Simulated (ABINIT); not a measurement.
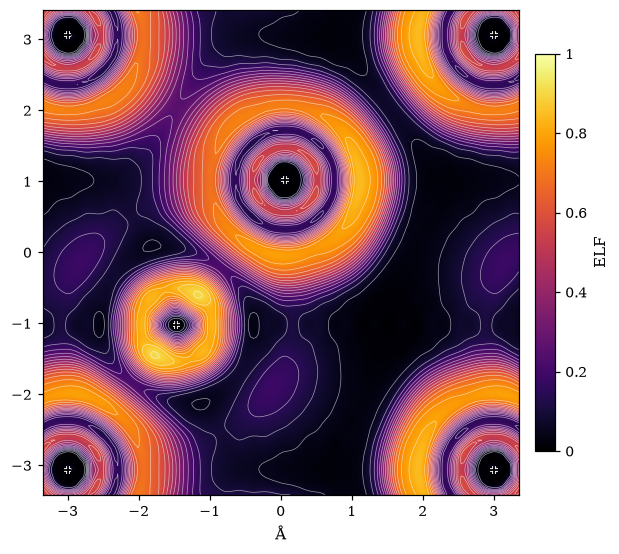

The electron localisation function on a plane through atoms (crosses mark nuclei in the plane).

These are results of Kohn-Sham DFT of a periodic cell, PBE, PseudoDojo NC SR PBE v0.4.1 standard in ABINIT, not measurements.

Candidates:
A. HgS, a = 5.85 Å, b = 5.85 Å, c = 5.85 Å, α = 90.00°, β = 90.00°, γ = 90.00°. Space group F-43m; computed pressure about 4 GPa in this cell.
B. BAs, a = 4.78 Å, b = 4.78 Å, c = 4.78 Å, α = 90.00°, β = 90.00°, γ = 90.00°. Space group F-43m; computed pressure about 3 GPa in this cell.
C. TiSe2, a = 3.54 Å, b = 3.54 Å, c = 6.00 Å, α = 90.00°, β = 90.00°, γ = 120.00°. Space group P-3m1.

Which candidate gave the map?

Answer. Candidate C: TiSe2 on the (110) plane of the conventional cell, which holds Se and Ti. Ti–Se (2.55 Å): the ELF is about 0.55 at the midpoint.

Wall time of the runs: PBE single point (3 atoms), 2.9 min; PBE band structure (2 runs, 2 atoms), 2.2 to 3.8 min each. They ran on one thread of Arm Neoverse V1. Launch command: `abinit run.abi > log 2>&1`. This isn't a like-for-like benchmark. The hosts were shared with other jobs.
